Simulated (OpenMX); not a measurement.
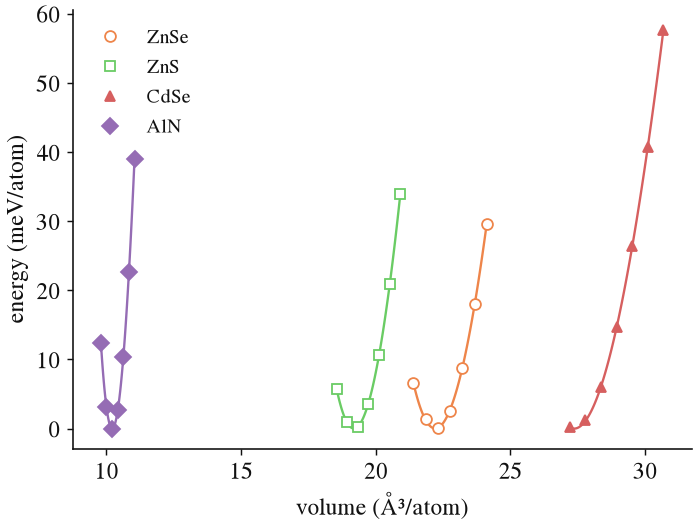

Plotted: energy against volume, with one curve for each compound, for AlN, CdSe, ZnS and ZnSe (all in space group F-43m (No. 216)).

Method: DFT in numerical atomic orbitals with pseudopotentials, no spin polarisation; energies at scaled volumes of the given cell, shape and fractions fixed, counted from the fit's minimum, third-order Birch-Murnaghan fit (OpenMX 3.8.5). Level: LDA.

occupations Fermi–Dirac; smearing width 0.05 eV; potentials OpenMX 2013 LDA set.

Settings that differ: ZnSe: k mesh 9×9×9; ZnS: k mesh 9×9×9; CdSe: k mesh 9×9×9; AlN: k mesh 11×11×11.

The numbers behind the figure:

ZnSe:
```csv
volume (Å³/atom),energy (meV/atom)
21.39,6.65
21.85,1.34
22.30,0.13
22.76,2.53
23.21,8.78
23.67,17.95
24.12,29.65
```

ZnS:
```csv
volume (Å³/atom),energy (meV/atom)
18.54,5.74
18.94,0.92
19.33,0.27
19.73,3.54
20.12,10.68
20.52,20.87
20.91,33.87
```

CdSe:
```csv
volume (Å³/atom),energy (meV/atom)
27.21,0.16
27.78,1.16
28.36,6.04
28.94,14.64
29.52,26.36
30.10,40.69
30.68,57.61
```

AlN:
```csv
volume (Å³/atom),energy (meV/atom)
9.79,12.44
10.00,3.07
10.21,-0.01
10.42,2.62
10.63,10.32
10.83,22.61
11.04,39.06
```

Time and hardware: 28 of the runs behind this (LDA single point; inputs of 2 atoms) needed 56 s to 4.1 min of wall time each (median 69 s), on one thread of Arm Neoverse V1 or Intel Xeon at 2.5 GHz (Skylake/Cascade Lake). Launch command of the longest: `openmx ZnSe.dat -nt 1 > ZnSe.std`. The hosts were shared, so the times are rough.
